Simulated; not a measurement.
The coordinates of a crystal:

```
CELL_PARAMETERS angstrom
3.38143 0.00000 0.00000
-1.69071 2.92840 0.00000
0.00000 0.00000 11.74095
ATOMIC_POSITIONS crystal
Hf 0.66667 0.33333 0.89973
Hf 0.33333 0.66667 0.39973
Hf 0.66667 0.33333 0.60027
Hf 0.33333 0.66667 0.10027
S 0.00000 0.00000 0.75000
S 0.00000 0.00000 0.25000
```

Before looking at a picture, describe the arrangement of atoms.

Answer. The stoichiometry is Hf2S. It is primitive hexagonal, space group P6_3/mmc (No. 194). Atoms per cell: 6 (4 Hf, 2 S). Hf is surrounded by three Hf and three S (3.06 Å to Hf, 2.63 Å to S). S bonds to six Hf in a trigonal prismatic arrangement at 2.63 Å. Not all metal-metal contacts are counted. The bonds build a three-dimensional framework.

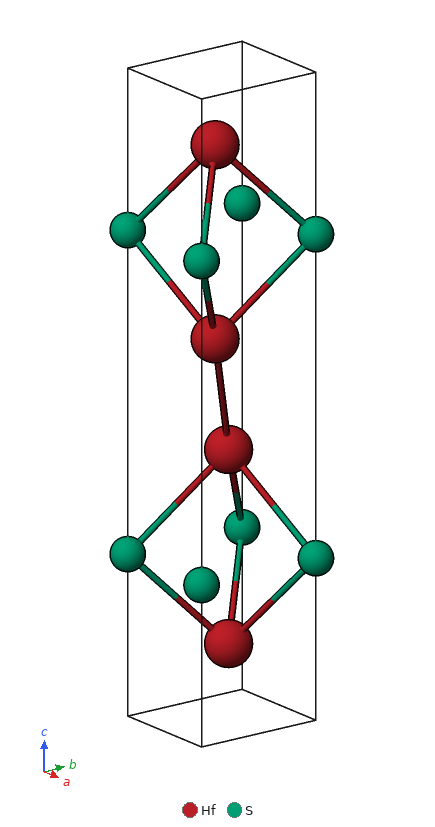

The structure above is drawn in ball-and-stick style and viewed slightly off an axis. The conventional unit cell is drawn as a box.

Provenance: a structure listed in the Materials Project. Earlier steps of the study may have refined or changed the cell and positions. An electronic-structure calculation with the program was run on it.

Run time: a run of the r2SCAN single point behind this (6 atoms in its input) took 28 s (wall time) on one thread of Intel Xeon 6975P-C (Granite Rapids), with a peak memory of 0.89 GiB. The host was shared with other jobs. The program was a development build.
